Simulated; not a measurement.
## Mending a single-point calculation on Cu

System: Cu (1 atom in the cell).
Method of run 1: DFT, PBE, plane waves, PAW, no spin polarisation.

The structure derives from an entry of the Crystallography Open Database. Some settings of this run were made unusual or wrong on purpose. Text and figures count atoms from 1; the logs count them from 0 in places.

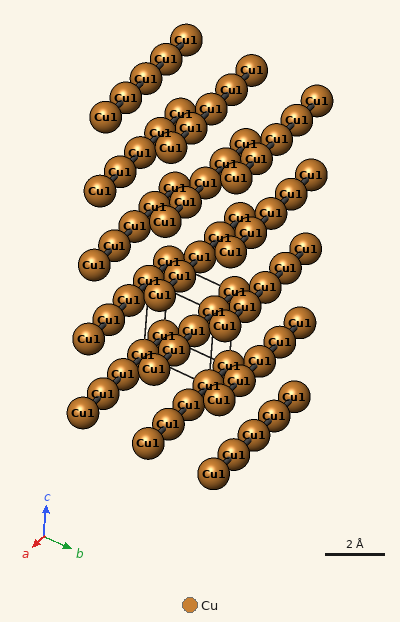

Figure 1. The structure as given in the input (ball-and-stick view of the cell of the calculation, set on other vectors, repeated 4 × 2 × 4, seen slightly off an axis; atoms are numbered from 1 in the order of the input). Near neighbours in the crystal (not all of them lie inside the picture): Cu has 2 Cu at 2.22 Å.

### The input, run 1
```yaml
crystal:
  lattice:
    - [0.062008915, 2.0056959081, 1.59167754]
    - [2.1046885332, 0.1659019693, 1.4877844858]
    - [2.1335951219, 1.9307094425, 0.1369953805]
  atoms:
    - { symbol: Cu, position: [0.0, 0.0, 0.0] }
basis:
  ecutwfc: 420
  ecutrho_ratio: 1
kpoints:
  mp_grid: { grid: [16, 16, 16] }
hamiltonian:
  xc: pbe
scf:
  occupations: { method: gaussian, width: 0.15 }
  max_iter: 50
output:
  forces: true
  eigenvalues: true
  stress: true
```

Command:
```bash
dft run input.yaml --threads 1 --pin off --max-ram 2560MiB --backend cpu --events-out ev --progress --plain --runs-dir out
```

Hardware: 1 thread of AMD EPYC (Zen 5), 64 GiB of memory available, shared host.

### Output, shortened to warnings, some set-up lines, iterations and results (run 1)
```
Warning: basis.ecutrho_ratio = 1 (ecutrho = 420 eV) is below the records' recommended 1680 eV
Basis set: ecut = 420 eV, 227 PW (Γ), exchange–correlation on 32×32×32 points (8 copies of the dense FFT grid, shifted against one another)
Symmetry: 2 space group operations
k-points: 2052 of 4096
Initial density: superposition of atomic densities (neutral atoms: chi_scale 0, normalization atom), corrected by the library's trained network
[...]
SCF iter   1: F=—  HF=-6627.079160 eV  |F-HF|=—  |Δ(HF+E_count)|=         —  Δρ=2.52e-2  dr2=4.18e-2  ethr=1.77e-3  ⟨swp⟩=5.1  Hψ=142638  notcnv=0
SCF iter   2: F=—  HF=-6627.074398 eV  |F-HF|=—  |Δ(HF+E_count)|=   4.76e-3  Δρ=9.92e-3  dr2=4.24e-3  ethr=2.20e-4  ⟨swp⟩=2.0  Hψ=63610  notcnv=0  defer=807
SCF iter   3: F=—  HF=-6627.070392 eV  |F-HF|=—  |Δ(HF+E_count)|=   4.01e-3  Δρ=2.46e-3  dr2=5.48e-4  ethr=2.23e-5  ⟨swp⟩=2.0  Hψ=47791  notcnv=0  defer=807
SCF iter   4: F=—  HF=-6627.070131 eV  |F-HF|=—  |Δ(HF+E_count)|=   2.61e-4  Δρ=6.81e-4  dr2=2.13e-5  ethr=2.88e-6  ⟨swp⟩=2.3  Hψ=38024  notcnv=0  defer=807
SCF iter   5: F=—  HF=-6627.070171 eV  |F-HF|=—  |Δ(HF+E_count)|=   4.06e-5  Δρ=4.43e-5  dr2=1.46e-7  ethr=1.12e-7  ⟨swp⟩=2.0  Hψ=42132  notcnv=0  defer=807
SCF iter   6: F=-6627.070171 eV  HF=-6627.070171 eV  |F-HF|=6.59e-9  |Δ(HF+E_count)|=   1.57e-7  Δρ=1.07e-5  dr2=9.86e-9  ethr=5.26e-10  ⟨swp⟩=5.9  Hψ=130907  notcnv=0
SCF 1 converged in 6 iterations: F = -6627.070171 eV  dr2 = 9.86e-9
SCF converged after 6 iterations
Free energy (F): -6627.070171 eV
Harris-Foulkes:  -6627.070171 eV  (|F-HF|=6.59e-9)
Internal energy: -6627.066654 eV  (E = F + TS)
E sigma→0 (E₀):  -6627.068412 eV
Entropy (-TS):   -0.003518 eV (-3.518 meV/atom)
Fermi energy:    17.281720 eV
--- Per-component energies (eV) ---
  E_band       = -351.126039
  E_kinetic    = 300.567755
  E_local      = -4029.998354  (includes V_loc(G=0)·N_el)
  E_nonlocal   = 392.850596
  E_hartree    = 1781.217233
  E_xc         = -89.643288
  E_vxc        = -115.693300  (∫ρ·V_xc dr)
  E_paw        = -1664.786335  (= ΣΔE_a)
  E_vpaw       = -455.053842  (= ΣTr[D̂ρ^β])
  E_aug_tail   = -6.225746  (compensation charges beyond the density's cutoff)
  E_ewald      = -3311.048516
  E_smearing   = -0.003518  (= −TS)
  E_closure    = -0.000000  (closes the sum)
  Σ components = -6627.070171   (vs F -6627.070171, Δ=0.00e0)
--- Forces (eV/Å), atoms counted from 1 ---
  atom   1  Cu     0.00000000     0.00000000     0.00000000
  max |Σ_I F_I| component: 0.00e0 eV/Å
--- Stress (GPa, compression-positive) ---
      108.488479      -5.277275     -14.499459
       -5.277278     125.423067     -17.592606
      -14.499454     -17.592608     119.211898
  P = ⅓ Tr σ = 117.7078 GPa (1177.078 kbar)
settings of this run that can trade accuracy for cost: basis.ecutrho_ratio < 4. Do not mix this run's numbers with those of runs without the same settings; the input reference describes each key
```

Q: What should be changed in this input?

A: A setting was made wrong on purpose: a density cutoff below the usual four times the waves' (`basis.ecutrho_ratio`). The density grid cannot represent the products of the waves. The run converged all the same; its numbers are those of the faulty input and shouldn't be used. Warnings of the run: the cutoff is below the recommended one.

A run of the same system that converges differs from this input as follows (lines with − go, lines with + come):
```diff
-  ecutrho_ratio: 1
-  max_iter: 50
```

### Output, shortened to warnings, some set-up lines, iterations and results (run 2)
```
Basis set: ecut = 420 eV, 227 PW (Γ), exchange–correlation on 36×36×40 points (8 copies of the dense FFT grid, shifted against one another)
Symmetry: 2 space group operations
k-points: 2052 of 4096
Initial density: superposition of atomic densities (neutral atoms: chi_scale 0, normalization atom), corrected by the library's trained network
[...]
SCF iter   1: F=—  HF=-6624.958814 eV  |F-HF|=—  |Δ(HF+E_count)|=         —  Δρ=2.57e-3  dr2=3.78e-4  ethr=1.77e-3  ⟨swp⟩=5.1  Hψ=142437  notcnv=0
SCF iter   2: F=—  HF=-6624.958888 eV  |F-HF|=—  |Δ(HF+E_count)|=   7.35e-5  Δρ=1.23e-3  dr2=9.04e-5  ethr=1.99e-6  ⟨swp⟩=2.2  Hψ=56414  notcnv=0
SCF iter   3: F=—  HF=-6624.958886 eV  |F-HF|=—  |Δ(HF+E_count)|=   1.44e-6  Δρ=2.64e-4  dr2=4.94e-6  ethr=4.76e-7  ⟨swp⟩=1.0  Hψ=28025  notcnv=0
SCF iter   4: F=-6624.958885 eV  HF=-6624.958885 eV  |F-HF|=1.15e-8  |Δ(HF+E_count)|=   8.38e-7  Δρ=3.54e-5  dr2=4.46e-8  ethr=2.60e-8  ⟨swp⟩=2.4  Hψ=41005  notcnv=0
SCF iter   5: F=-6624.958885 eV  HF=-6624.958885 eV  |F-HF|=1.21e-9  |Δ(HF+E_count)|=   4.35e-8  Δρ=3.42e-6  dr2=4.27e-10  ethr=2.35e-10  ⟨swp⟩=2.0  Hψ=47413  notcnv=0
SCF iter   6: F=-6624.958885 eV  HF=-6624.958885 eV  |F-HF|=3.60e-10  |Δ(HF+E_count)|=   1.63e-9  Δρ=1.77e-6  dr2=2.27e-10  ethr=2.25e-12  ⟨swp⟩=2.1  Hψ=96019  notcnv=0
SCF 1 converged in 6 iterations: F = -6624.958885 eV  dr2 = 2.27e-10
SCF converged after 6 iterations
Free energy (F): -6624.958885 eV
Harris-Foulkes:  -6624.958885 eV  (|F-HF|=3.60e-10)
Internal energy: -6624.955231 eV  (E = F + TS)
E sigma→0 (E₀):  -6624.957058 eV
Entropy (-TS):   -0.003655 eV (-3.655 meV/atom)
Fermi energy:    17.316333 eV
--- Per-component energies (eV) ---
  E_band       = -350.357029
  E_kinetic    = 300.719453
  E_local      = -4030.966700  (includes V_loc(G=0)·N_el)
  E_nonlocal   = 390.535008
  E_hartree    = 1778.900795
  E_xc         = -89.848799
  E_vxc        = -115.972839  (∫ρ·V_xc dr)
  E_paw        = -1663.246755  (= ΣΔE_a)
  E_vpaw       = -452.473619  (= ΣTr[D̂ρ^β])
  E_aug_tail   = 0.000284  (compensation charges beyond the density's cutoff)
  E_ewald      = -3311.048516
  E_smearing   = -0.003655  (= −TS)
  E_closure    = 0.000000  (closes the sum)
  Σ components = -6624.958885   (vs F -6624.958885, Δ=0.00e0)
--- Forces (eV/Å), atoms counted from 1 ---
  atom   1  Cu     0.00000000     0.00000000     0.00000000
  max |Σ_I F_I| component: 0.00e0 eV/Å
--- Stress (GPa, compression-positive) ---
       -4.022787      -0.137143      -2.162788
       -0.137143      27.802004     -25.053459
       -2.162789     -25.053459      14.561722
  P = ⅓ Tr σ = 12.7803 GPa (127.803 kbar)
```

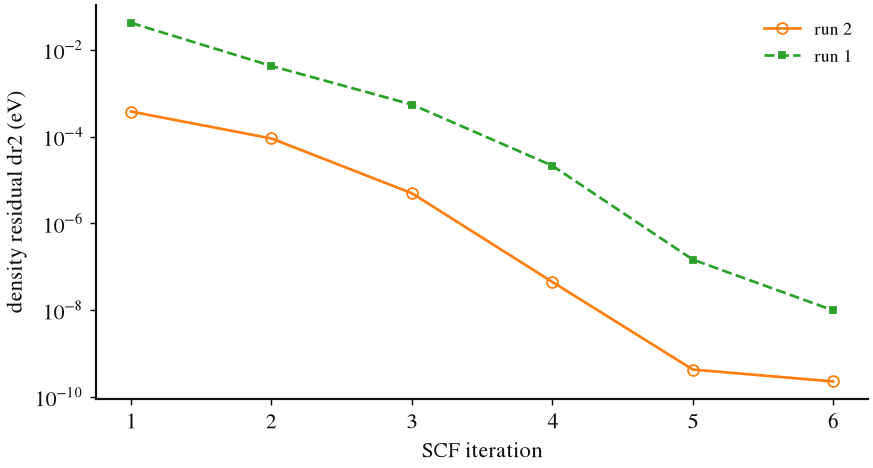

Figure 2. Convergence of the two runs: density residual dr2 against the SCF iteration. Run 2 takes 6 iterations in all, and run 1 takes 6.

### The two runs side by side

| quantity | run 1 | run 2 |
| --- | --- | --- |
| outcome | converged | converged |
| free energy per atom (eV) | −6627.0702 | −6624.9589 |
| energy per atom, smearing taken to zero (eV) | −6627.0684 | −6624.9571 |
| gap on the mesh (eV) | 0.00 | 0.00 |
| pressure (GPa) | 117.71 | 12.78 |
| largest force (eV/Å) | 0.000 | 0.000 |
| SCF iterations | 6 | 6 |
| irreducible k-points | 2052 | 2052 |
| plane waves at Γ | 227 | 227 |
| wall time (shared host) | 10 s | 6.2 s |

The free energy of run 2 is 2111.3 meV per atom higher, which comes mainly from the change of cutoff or grids; a solver setting shouldn't move a converged energy. The pressure goes from 117.71 to 12.78 GPa. The number of SCF iterations is the same. On the same kind of shared host run 2 took about 0.62 times as long.
